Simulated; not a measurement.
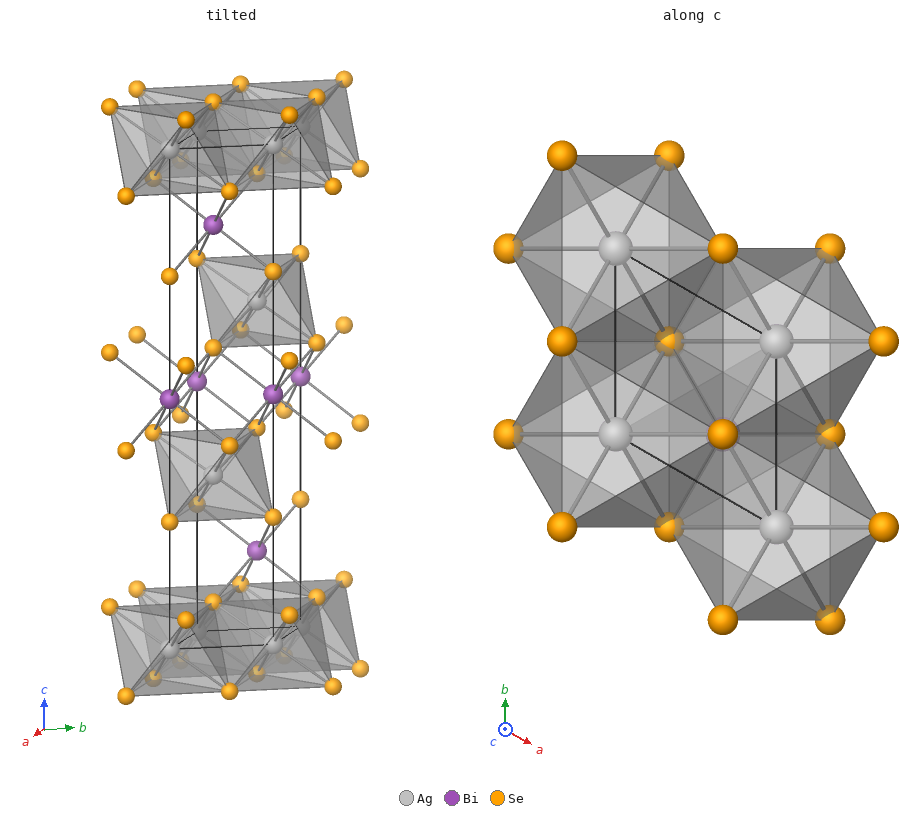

The figure gives a polyhedral picture of the atoms, viewed slightly off an axis and along the c axis. One conventional unit cell is framed, with atoms on its boundary repeated. A few atoms beyond the faces are included.

AgBiSe₂, space group R-3m (No. 166), a = 4.20 Å, b = 4.20 Å, c = 19.86 Å, α = 90.00°, β = 90.00°, γ = 120.00°.

Computational set-up: DFT PBE, scalar-relativistic, plane waves, PAW, a kinetic-energy cutoff of 420 eV, k-points about 0.15 Å⁻¹ apart, Gaussian smearing of 0.01 eV, no spin polarisation.

### Is the electronic structure metallic or gapped?

A semiconductor at this level, with a gap of 0.18 eV, indirect; the smallest direct gap is 0.85 eV.

### How far is the cell from zero pressure?

The computed pressure is 0.0 GPa, close to zero.

Starting structure: a structure as deposited in the Crystallography Open Database. Earlier steps of the study may have refined or changed the cell and positions. The program was used for an electronic-structure calculation on it.

Timing: the PBE single point behind this (4 atoms in its input) took 2 min on one thread (processor not recorded). The program was a development build.
